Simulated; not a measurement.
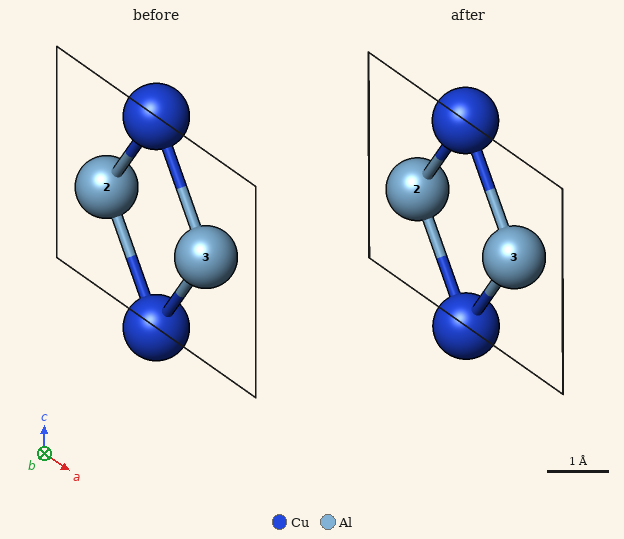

The structure of solid Al2Cu (set up in I4/mmm) before (left) and after (right) a relaxation, at one scale.

A ball-and-stick model of the cell of the calculation, seen along the b axis.

The run lets cell and atoms move.

The calculation used an electronic-structure code, Kohn-Sham DFT of a periodic cell, PBEsol, built-in PAW.

Input file:
```yaml
crystal:
  lattice:
    - [-2.0303375, 2.0303375, 2.851094]
    - [2.0303375, -2.0303375, 2.851094]
    - [2.0303375, 2.0303375, -2.851094]
  atoms:
    - { symbol: Cu, position: [0.5, 0.5, 0.0] }
    - { symbol: Al, position: [0.25, 0.75, 0.5] }
    - { symbol: Al, position: [0.75, 0.25, 0.5] }
hamiltonian:
  xc: pbesol
  pseudopotentials: { kind: paw }
kpoints:
  mp_grid: { grid: [9, 9, 9] }
scf:
  occupations: { method: fermi_dirac, width: 0.05 }
output:
  forces: true
  stress: true
  eigenvalues: true
  write_density: true
  write_potential: true
  elf: true
  volumetric_format: npy
relax:
  f_tol: 0.01
  max_steps: 40
  cell: { stress_tol: 0.05, p_target: 10.0 }
```

Run as
```bash
dft run input.yaml --threads 2 --pin off --max-ram 5632MiB --backend cpu --events-out ev --progress --plain --runs-dir out
```

Question: Describe what moved and what it gained.

Answer: No atom moves by more than 0.005 Å relative to the cell. The drawn cell changes as follows: a = b = c 4.046 → 3.943 Å (−2.6 %), α 119.8° → 120.0°, β 119.8° → 120.0°, γ 90.4° → 90.0°; the volume changes by −7.8 %. Among the contacts that change: Al–Cu 2.481 → 2.415 Å. Within 0.06 Å the space group is Fm-3m at the start and Fm-3m at the end; at a tighter tolerance it can be lower. After 5 accepted moves (6 points after the start) the energy has risen by 0.104 eV per cell of the calculation. With the target pressure of 10 GPa, the enthalpy E + pV changes by −0.124 eV per cell of the calculation. All forces vanish by symmetry, so only the cell relaxes. The pressure goes from −0.09 to 9.96 GPa. The SCF was repeated once at an unchanged geometry on a basis and grid sized afresh for the cell, which shifted the energy by 1.0 meV per cell of the calculation at most.

Timing: the PBEsol cell relaxation behind this (3 atoms in its input) took 23 s (wall time) on 2 threads of Arm Neoverse N1, with a peak memory of 0.37 GiB. The host was shared, so the time is rough. The program was a development build.
